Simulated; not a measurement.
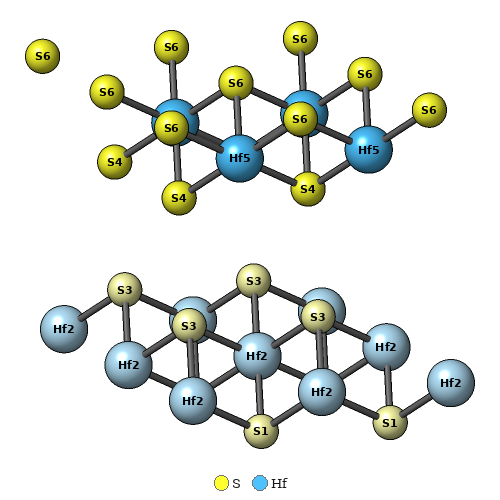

Two computed energy maps of cells of HfS₂. The picture above is the structure of the first map (first grid point; the lower layer is drawn fainter).

Map 1

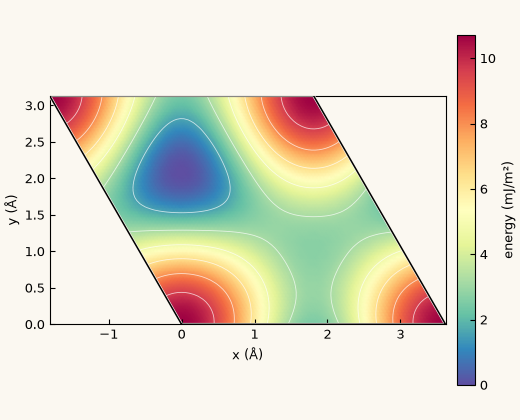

A bilayer of two HfS₂ sheets (1T type) (6 atoms in the cell). 
- The upper layer of a bilayer is slid over the lower one; relaxed at each slide: nothing; the origin of the map has S4 above S3; the distance between the facing planes is held at 3.84 Å.
- Places are given modulo a cell vector. The map is drawn in real space over the plane of the slide.
- Grid: 6 × 6 points; 10 points were computed and 26 follow by symmetry.
- Energies: mJ/m², counted from the lowest grid point.
- At a held distance the lowest stacking need not be the one that binds best once the distance relaxes.
- This map comes from DFT PBE+D3(BJ), scalar-relativistic, plane waves, PAW. Settings: cutoff 420 eV, k-mesh 9×9×1, gaussian smearing 0.05 eV, no spin polarisation.

In the figure: a smooth colour map with a few white contour lines, the outline of one cell of the plane. Between grid points the surface is interpolated.

Map 2

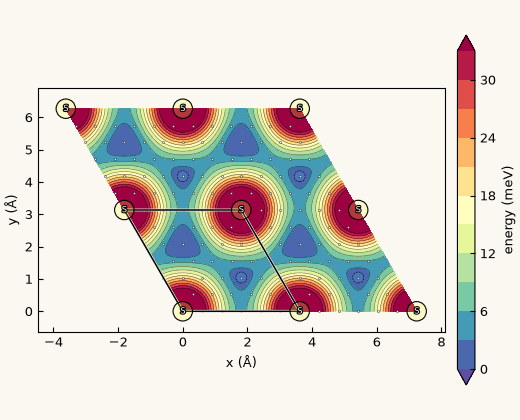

CO on a two-dimensional sheet of HfS₂ (12 atoms of substrate and one adsorbate in a 2 × 2 cell). CO (O end down) is moved over the surface cell at a fixed height above a rigid substrate; the origin of the map has the adsorbate above S9; the height is held at 3.10 Å. Places are given modulo a cell vector. The map is drawn in real space over the plane of the surface. The scan uses a 6 × 6 grid; 10 points were computed and 26 follow by symmetry. Places are given in fractions of the 1 × 1 surface cell. Energies are in meV, from the lowest grid point. At a fixed height the lowest place need not be the adsorption site. Computed with DFT PBE+D3(BJ), scalar-relativistic, plane waves, PAW. Settings: cutoff 420 eV, k-mesh 6×6×1, gaussian smearing 0.05 eV, no spin polarisation.

Drawn: filled contours, dots at the grid points, labelled circles for the atoms of the top layer and small ones for the second layer, the outline of one cell of the 2 × 2 shown, one colour for all values above the top of the scale. Between grid points the surface is interpolated.

Summarise the maps one by one.

Answer. Map 1: The lowest grid point is at (2/6, 4/6) of the cell vectors. The highest grid point, (0/6, 0/6) of the cell vectors, lies 10.7 mJ/m² above the lowest. Facing atoms of the upper layer at the lowest point: S above S of a deeper plane, the Hf behind them above Hf; at the highest: S above S, the Hf behind them above S.
Map 2: The lowest grid point is at a threefold hollow over a third-layer S atom, (2/6, 4/6) of the cell vectors. There is a further well near a threefold hollow over a second-layer Hf atom, (4/6, 2/6) of the cell vectors (1.7 meV above the lowest at that grid point). The highest grid point, the top site over a surface S atom, (0/6, 0/6) of the cell vectors, lies 49.4 meV above the lowest. On the interpolated surface the easiest way out of the lowest well to the well at a threefold hollow over a second-layer Hf atom, (4/6, 2/6) of the cell vectors passes a barrier of about 5.1 meV.

PAW datasets: the set soft_1.

Of two timed runs behind this (inputs of 6 to 14 atoms), the shorter took 4.1 min of wall time and the longer 32 min, on one thread of Arm Neoverse V1 or Intel Xeon Platinum 8488C (Sapphire Rapids). Launch command: `dft run input.yaml --threads 1 --pin off --max-ram 3072MiB --backend cpu --events-out ev --progress --plain --runs-dir out`. The hosts were shared with other jobs. The program was a development build.
